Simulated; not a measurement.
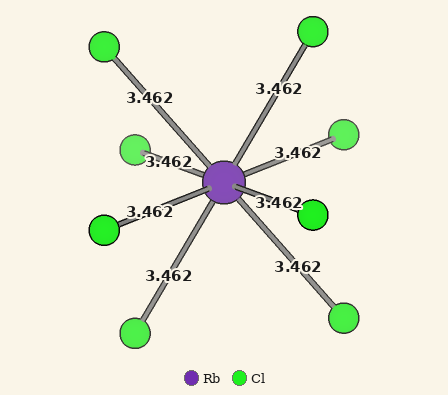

The surroundings of site Rb1 (at 0.000, 0.000, 0.000) in RbCl (Pm-3m, No. 221), with bond lengths in Å.

The cell is taken from the geometry relaxed with DFT PBE, scalar-relativistic, plane waves, PAW.

```
Rb Cl
1.0
     3.99788    0.00000    0.00000
     0.00000    3.99788    0.00000
     0.00000    0.00000    3.99788
Rb Cl
1 1
Cartesian
  0.0000 0.0000 0.0000
  1.9989 1.9989 1.9989
```

Bond valence s = exp((R0 − d)/b), R0 fitted to published crystal structures with b = 0.37 Å; R0 in Å: Rb+–Cl 2.624.

**Calculate the bond-valence sum of Rb1 from the bonds drawn.**

8 × 0.104 = 0.83 v.u., against a formal valence of 1: underbonded (bonds long for this ion) by 0.17.

**And over the whole structure?**

```csv
site,"x, y, z",formal valence,bond-valence sum,difference
Rb1,"0.000, 0.000, 0.000",+1,0.83,-0.17
Cl1,"0.500, 0.500, 0.500",−1,0.83,-0.17
```

These sums include all anions within 5 Å. The global instability index (root mean square of the differences over all atoms) is 0.17 v.u.: moderate strain, common in real structures. Cells relaxed with PBE tend to have slightly long bonds, which would lower such sums; a cell held at other lengths needn't follow.

Run time: the PBE cell relaxation behind this (6 atoms in its input) needed 33 s of wall time on one thread of Arm Neoverse N1, with a peak memory of 0.44 GiB. The command was `dft run input.yaml --threads 1 --pin off --max-ram 2560MiB --backend cpu --events-out ev --progress --plain --runs-dir out`. The host was shared with other jobs. The program was a development build.
